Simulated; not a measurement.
## Two runs on IrO$_{2}$

System: IrO$_{2}$ (P4₂/mnm, 6 atoms in the cell).
Method of run 1: DFT PBEsol, scalar-relativistic, plane waves, PAW, spin-polarised.

The structure derives from an entry of the Crystallography Open Database. Text and figures count atoms from 1; the logs count them from 0 in places.

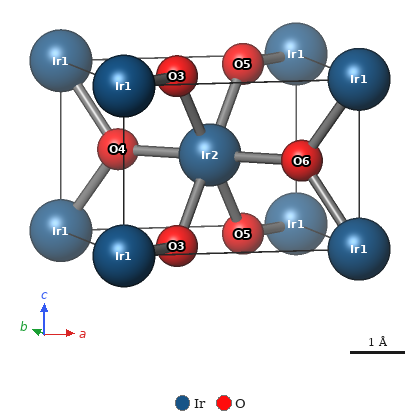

Figure 1. The structure as given in the input (ball-and-stick view of the cell of the calculation, seen slightly off an axis; atoms are numbered from 1 in the order of the input). An atom can appear more than once, as a periodic image. Near neighbours in the periodic cell (some may lie outside the picture): Ir has 6 O at 1.97 to 2.01 Å; O has 3 Ir at 1.97 to 2.01 Å.

## The input, run 1
```yaml
crystal:
  lattice:
    - [4.5296719225, 0.0, 0.0]
    - [0.0, 4.5296719225, 0.0]
    - [0.0, 0.0, 3.1787654013]
  atoms:
    - { symbol: Ir, position: [0.0, 0.0, 0.0], spin: 0.05 }
    - { symbol: Ir, position: [0.5, 0.5, 0.5], spin: 0.05 }
    - { symbol: O, position: [0.3082739756, 0.3082739756, 0.0] }
    - { symbol: O, position: [0.1917260244, 0.8082739756, 0.5] }
    - { symbol: O, position: [0.6917260244, 0.6917260244, 0.0] }
    - { symbol: O, position: [0.8082739756, 0.1917260244, 0.5] }
basis:
  ecutwfc: 420
  ecutrho_ratio: 4
kpoints:
  mp_grid: { grid: [6, 6, 10] }
hamiltonian:
  xc: pbesol
scf:
  occupations: { method: gaussian, width: 0.05 }
  lower_state_search: "off"
output:
  forces: true
  stress: true
  eigenvalues: true
  populations: true
magnetization:
  spin_polarized: true
checkpoint:
  read: start.run
  write: ck
  compress: false
  write_wavefunctions: false
  write_every: 100000
```

Command:
```bash
dft run input.yaml --threads 4 --pin off --max-ram 7168MiB --backend cpu --events-out ev --progress --plain --runs-dir out
```

Hardware: 4 threads of Arm Neoverse V2, 24 GiB of memory available, shared host.

## Output, shortened to warnings, some set-up lines, iterations and results (run 1)
```
Warning: checkpoint.read: hamiltonian.xc differs: saved pbe, current pbesol; the SCF iterates under this deck's functional from the saved state
WARN: the starting moments were not kept: the SCF closed with an absolute magnetisation of 1.9e-7 μB, where they sum to 0.1 μB in size (2 sites). That is at most 0.1 of that sum. Measured as dr2_m measures the in/out step, that magnetisation stands 8.3e-15 eV from none, at or under the dr2_threshold of 1.0e-7 eV: it is no larger than a step whose dr2_m would equal this threshold. The system may …
Basis set: ecut = 420 eV, 1251 PW (Γ), exchange–correlation on 64×64×48 points (8 copies of the dense FFT grid, shifted against one another)
Symmetry: 16 space group operations
k-points: 60 of 360
Initial density: read from a saved state, or passed on in memory by an earlier SCF of this step, an earlier step, the calling program or the single point that the run made first
[...]
SCF iter   1: F=—  HF=-25836.491408 eV  |F-HF|=—  |Δ(HF+E_count)|=         —  Δρ=8.69e-3 (↑8.69e-3 ↓8.69e-3)  dr2=1.50e-1  dr2_m=4.08e-13  M=-0.000 μB ∫|m|=0.000 μB  β_m=0.30 …
SCF iter   2: F=—  HF=-25836.460202 eV  |F-HF|=—  |Δ(HF+E_count)|=   3.12e-2  Δρ=3.65e-3 (↑3.65e-3 ↓3.65e-3)  dr2=2.64e-2  dr2_m=8.76e-14  M=-0.000 μB ∫|m|=0.000 μB  β_m=0.40 …
SCF iter   3: F=—  HF=-25836.453393 eV  |F-HF|=—  |Δ(HF+E_count)|=   6.81e-3  Δρ=1.04e-3 (↑1.04e-3 ↓1.04e-3)  dr2=2.92e-3  dr2_m=1.52e-13  M=-0.000 μB ∫|m|=0.000 μB  β_m=0.70 …
SCF iter   4: F=—  HF=-25836.452792 eV  |F-HF|=—  |Δ(HF+E_count)|=   6.01e-4  Δρ=2.23e-4 (↑2.23e-4 ↓2.23e-4)  dr2=1.45e-4  dr2_m=3.07e-13  M=-0.000 μB ∫|m|=0.000 μB  β_m=0.85 …
SCF iter   5: F=—  HF=-25836.452839 eV  |F-HF|=—  |Δ(HF+E_count)|=   4.72e-5  Δρ=7.70e-5 (↑7.70e-5 ↓7.70e-5)  dr2=1.66e-5  dr2_m=2.66e-14  M=-0.000 μB ∫|m|=0.000 μB  β_m=0.92 …
SCF iter   6: F=—  HF=-25836.452847 eV  |F-HF|=—  |Δ(HF+E_count)|=   7.41e-6  Δρ=1.92e-5 (↑1.92e-5 ↓1.92e-5)  dr2=1.30e-6  dr2_m=3.12e-14  M=-0.000 μB ∫|m|=0.000 μB  β_m=0.96 …
SCF iter   7: F=-25836.452847 eV  HF=-25836.452847 eV  |F-HF|=4.26e-8  |Δ(HF+E_count)|=   5.74e-7  Δρ=5.26e-6 (↑5.26e-6 ↓5.26e-6)  dr2=8.60e-8  dr2_m=3.39e-15  M=-0.000 μB …
SCF 1 converged in 7 iterations: F = -25836.452847 eV  dr2 = 8.60e-8
SCF converged after 7 iterations
Magnetization: -0.0000 μB (29.0000 up, 29.0000 down)
Absolute magnetization: 0.0000 μB (∫|ρ↑−ρ↓|, with the PAW one-centre terms)
Spin contamination: 0.0000 ħ² per cell (⟨S²⟩ above its minimum at these occupations)
Per-site moments (μB) at R_I (Å): [(-3.9748455078315815e-8, 0.8145965413667229), (-3.9748455079976244e-8, 0.8145965413667229), (-1.8397204542988113e-8, 0.8145965413667229), (-1.8397204576579637e-8, 0.8145965413667229), (-1.8397204510357016e-8, 0.8145965413667229), (-1.839720451289082e-8, …
Free energy (F): -25836.452847 eV
Harris-Foulkes:  -25836.452847 eV  (|F-HF|=4.26e-8)
Internal energy: -25836.448461 eV  (E = F + TS)
E sigma→0 (E₀):  -25836.450654 eV
Entropy (-TS):   -0.004386 eV (-0.731 meV/atom)
Fermi energy:    13.915967 eV
--- Per-component energies (eV) ---
  E_band       = -485.337509
  E_kinetic    = 1934.240128
  E_local      = -4506.377340  (includes V_loc(G=0)·N_el)
  E_nonlocal   = 346.038505
  E_hartree    = 1656.801015
  E_xc         = -816.816115
  E_vxc        = -963.446493  (∫ρ·V_xc dr)
  E_paw        = -18785.374965  (= ΣΔE_a)
  E_vpaw       = -609.404433  (= ΣTr[D̂ρ^β])
  E_aug_tail   = 0.009997  (compensation charges beyond the density's cutoff)
  E_ewald      = -5665.641407
  E_core_change = 0.671721  (= ΣΔE_core)
  E_smearing   = -0.004386  (= −TS)
  E_closure    = 0.000000  (closes the sum)
  Σ components = -25836.452847   (vs F -25836.452847, Δ=0.00e0)
--- Forces (eV/Å), atoms counted from 1 ---
  atom   1  Ir     0.00000000    -0.00000000     0.00000000
  atom   2  Ir     0.00000000     0.00000000     0.00000000
  atom   3  O      0.04198766     0.04198766     0.00000000
  atom   4  O     -0.04198766     0.04198766     0.00000000
  atom   5  O     -0.04198766    -0.04198766     0.00000000
  atom   6  O      0.04198766    -0.04198766     0.00000000
  max |Σ_I F_I| component: 6.94e-18 eV/Å
--- Stress (GPa, compression-positive) ---
       -8.768911       0.000000       0.000000
        0.000000      -8.768911       0.000000
        0.000000       0.000000     -10.460410
  P = ⅓ Tr σ = -9.3327 GPa (-93.327 kbar)
--- Löwdin populations: 6 sites ---
  site symbol       q [e]    m [muB]
     0     Ir     15.6089    -0.0000
     1     Ir     15.6089    -0.0000
     2      O      6.6343    -0.0000
     3      O      6.6343    -0.0000
     4      O      6.6343    -0.0000
     5      O      6.6343    -0.0000
  spilling = 0.004222 (of n_electrons = 58.000000)
```

For run 2 the input was changed thus:
```diff
-    - { symbol: Ir, position: [0.5, 0.5, 0.5], spin: 0.05 }
+    - { symbol: Ir, position: [0.5, 0.5044153308, 0.5], spin: 0.05 }
-  xc: pbesol
+  xc: pbe
```

Predict how the results change.

The total energies belong to different methods, so their difference says nothing on which is more stable or more accurate. The pressure goes from −9.33 to 0.05 GPa. The largest force goes from 0.059 to 0.692 eV/Å. The functional changes from PBEsol to PBE. The irreducible k-points go from 60 to 120. On the same kind of shared host run 2 took about 3.3 times as long.

## Output, shortened to warnings, some set-up lines, iterations and results (run 2)
```
Warning: checkpoint.read: the run can stay near the saved state's solution: 1 site(s) moved relative to the saved geometry (max |Δs| = 4.415e-3 fractional); the SCF starts from the saved state under `checkpoint.density_extrapolation: transplant`, in force with no word given. A run without `checkpoint.read` takes nothing of the state. A lower free energy from it at the same positions (and U, V and …
WARN: the starting moments were not kept: the SCF closed with an absolute magnetisation of 1.0e-6 μB, where they sum to 0.1 μB in size (2 sites). That is at most 0.1 of that sum. Measured as dr2_m measures the in/out step, that magnetisation stands 2.5e-13 eV from none, at or under the dr2_threshold of 1.0e-7 eV: it is no larger than a step whose dr2_m would equal this threshold. The system may …
Basis set: ecut = 420 eV, 1251 PW (Γ), exchange–correlation on 64×64×48 points (8 copies of the dense FFT grid, shifted against one another)
Symmetry: 2 space group operations
k-points: 120 of 360 (time reversal used)
Initial density: read from a saved state, or passed on in memory by an earlier SCF of this step, an earlier step, the calling program or the single point that the run made first, carried with its atoms to this geometry
[...]
SCF iter   1: F=—  HF=-26135.249503 eV  |F-HF|=—  |Δ(HF+E_count)|=         —  Δρ=2.58e-3 (↑2.57e-3 ↓2.58e-3)  dr2=2.99e-3  dr2_m=1.18e-6  M=-0.000 μB ∫|m|=0.000 μB  β_m=0.30  …
SCF iter   2: F=—  HF=-26135.249435 eV  |F-HF|=—  |Δ(HF+E_count)|=   6.74e-5  Δρ=1.86e-3 (↑1.85e-3 ↓1.86e-3)  dr2=1.55e-3  dr2_m=6.16e-7  M=-0.000 μB ∫|m|=0.000 μB  β_m=0.65  …
SCF iter   3: F=—  HF=-26135.249440 eV  |F-HF|=—  |Δ(HF+E_count)|=   5.33e-6  Δρ=2.63e-4 (↑2.62e-4 ↓2.63e-4)  dr2=1.72e-4  dr2_m=2.00e-9  M=-0.000 μB ∫|m|=0.000 μB  β_m=0.55  …
SCF iter   4: F=—  HF=-26135.249418 eV  |F-HF|=—  |Δ(HF+E_count)|=   2.22e-5  Δρ=7.02e-5 (↑7.02e-5 ↓7.02e-5)  dr2=7.68e-6  dr2_m=4.13e-10  M=-0.000 μB ∫|m|=0.000 μB  β_m=0.77 …
SCF iter   5: F=—  HF=-26135.249420 eV  |F-HF|=—  |Δ(HF+E_count)|=   2.20e-6  Δρ=3.04e-5 (↑3.03e-5 ↓3.04e-5)  dr2=3.74e-6  dr2_m=2.58e-11  M=-0.000 μB ∫|m|=0.000 μB  β_m=0.78 …
SCF iter   6: F=—  HF=-26135.249421 eV  |F-HF|=—  |Δ(HF+E_count)|=   2.32e-7  Δρ=1.88e-5 (↑1.88e-5 ↓1.88e-5)  dr2=1.47e-6  dr2_m=4.73e-12  M=-0.000 μB ∫|m|=0.000 μB  β_m=0.71 …
SCF iter   7: F=—  HF=-26135.249421 eV  |F-HF|=—  |Δ(HF+E_count)|=   9.87e-9  Δρ=5.83e-6 (↑5.83e-6 ↓5.83e-6)  dr2=1.30e-7  dr2_m=1.09e-12  M=-0.000 μB ∫|m|=0.000 μB  β_m=0.85 …
SCF iter   8: F=-26135.249421 eV  HF=-26135.249421 eV  |F-HF|=9.57e-9  |Δ(HF+E_count)|=   4.01e-8  Δρ=2.62e-6 (↑2.61e-6 ↓2.62e-6)  dr2=1.73e-8  dr2_m=1.32e-13  M=-0.000 μB …
SCF 1 converged in 8 iterations: F = -26135.249421 eV  dr2 = 1.73e-8
SCF converged after 8 iterations
Magnetization: -0.0000 μB (29.0000 up, 29.0000 down)
Absolute magnetization: 0.0000 μB (∫|ρ↑−ρ↓|, with the PAW one-centre terms)
Spin contamination: 0.0000 ħ² per cell (⟨S²⟩ above its minimum at these occupations)
Per-site moments (μB) at R_I (Å): [(-1.1504638584734564e-7, 0.8145965413667229), (-2.654570769449112e-7, 0.8087839492386251), (-5.525806877836772e-8, 0.8145965413667229), (-1.1923529758974316e-7, 0.8087839492386251), (-1.0288079024616602e-8, 0.8145965413667229), (-1.6030759675310162e-7, …
Free energy (F): -26135.249421 eV
Harris-Foulkes:  -26135.249421 eV  (|F-HF|=9.57e-9)
Internal energy: -26135.245049 eV  (E = F + TS)
E sigma→0 (E₀):  -26135.247235 eV
Entropy (-TS):   -0.004372 eV (-0.729 meV/atom)
Fermi energy:    14.045944 eV
--- Per-component energies (eV) ---
  E_band       = -476.679468
  E_kinetic    = 1938.699994
  E_local      = -4507.789948  (includes V_loc(G=0)·N_el)
  E_nonlocal   = 338.790074
  E_hartree    = 1663.388712
  E_xc         = -824.667033
  E_vxc        = -968.416127  (∫ρ·V_xc dr)
  E_paw        = -19078.164917  (= ΣΔE_a)
  E_vpaw       = -604.751433  (= ΣTr[D̂ρ^β])
  E_aug_tail   = 0.010041  (compensation charges beyond the density's cutoff)
  E_ewald      = -5665.511971
  E_smearing   = -0.004372  (= −TS)
  E_closure    = -0.000000  (closes the sum)
  Σ components = -26135.249421   (vs F -26135.249421, Δ=0.00e0)
--- Forces (eV/Å), atoms counted from 1 ---
  atom   1  Ir    -0.00005285     0.07706781     0.00000000
  atom   2  Ir    -0.04887183    -0.68991612     0.00000000
  atom   3  O      0.11219364     0.19052256     0.00000000
  atom   4  O     -0.09533449     0.11828452     0.00000000
  atom   5  O      0.11684502     0.19535038     0.00000000
  atom   6  O     -0.08483046     0.10871450     0.00000000
  max |Σ_I F_I| component: 5.10e-5 eV/Å
--- Stress (GPa, compression-positive) ---
        0.081287      -0.022221       0.000000
       -0.022221       0.026349       0.000000
        0.000000       0.000000       0.045638
  P = ⅓ Tr σ = 0.0511 GPa (0.511 kbar)
--- Löwdin populations: 6 sites ---
  site symbol       q [e]    m [muB]
     0     Ir     15.5869    -0.0000
     1     Ir     15.5867    -0.0000
     2      O      6.6539    -0.0000
     3      O      6.6440    -0.0000
     4      O      6.6433    -0.0000
     5      O      6.6529    -0.0000
  spilling = 0.004003 (of n_electrons = 58.000000)
```

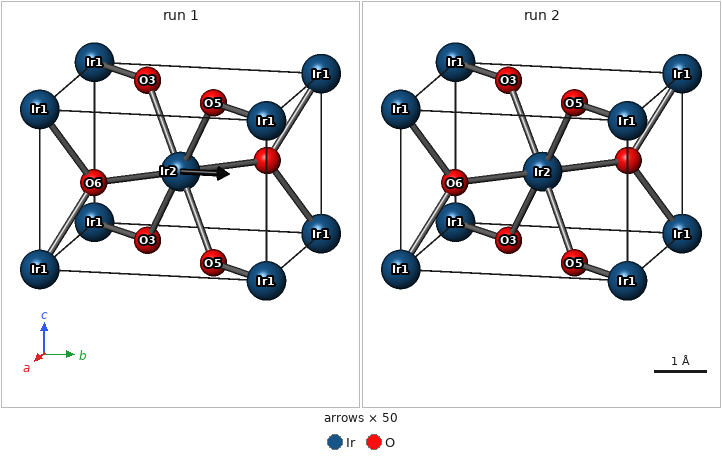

Figure 2. The two input geometries at one scale (ball-and-stick view of the cell of the calculation, seen slightly off an axis). The black arrows on the first give the shifts of the atoms relative to the cell, magnified 50 times. An Ir atom moves most: 0.020 Å. O stays in place. The lattice vectors keep their values. Among the contacts that change: Ir–O 1.975 → 1.989 Å, Ir–O 2.009 → 2.017 Å.

## The two runs side by side

| quantity | run 1 | run 2 |
| --- | --- | --- |
| outcome | converged | converged |
| free energy per atom (eV) | −4306.0755 | −4355.8749 |
| energy per atom, smearing taken to zero (eV) | −4306.0751 | −4355.8745 |
| gap on the mesh (eV) | 0.00 | 0.00 |
| net moment of the cell (μB) | 0.00 | 0.00 |
| absolute moment of the cell (μB) | 0.00 | 0.00 |
| pressure (GPa) | −9.33 | 0.05 |
| largest force (eV/Å) | 0.059 | 0.692 |
| irreducible k-points | 60 | 120 |
| plane waves at Γ | 1251 | 1251 |
| wall time (shared host) | 3.7 s | 12 s |

For both runs: Warnings: starting moments were lost or changed. Spin–orbit coupling is left out, which matters for Ir. For run 1: The cell is under a tension of 9.3 GPa at this level, so it is not at its volume of zero pressure.
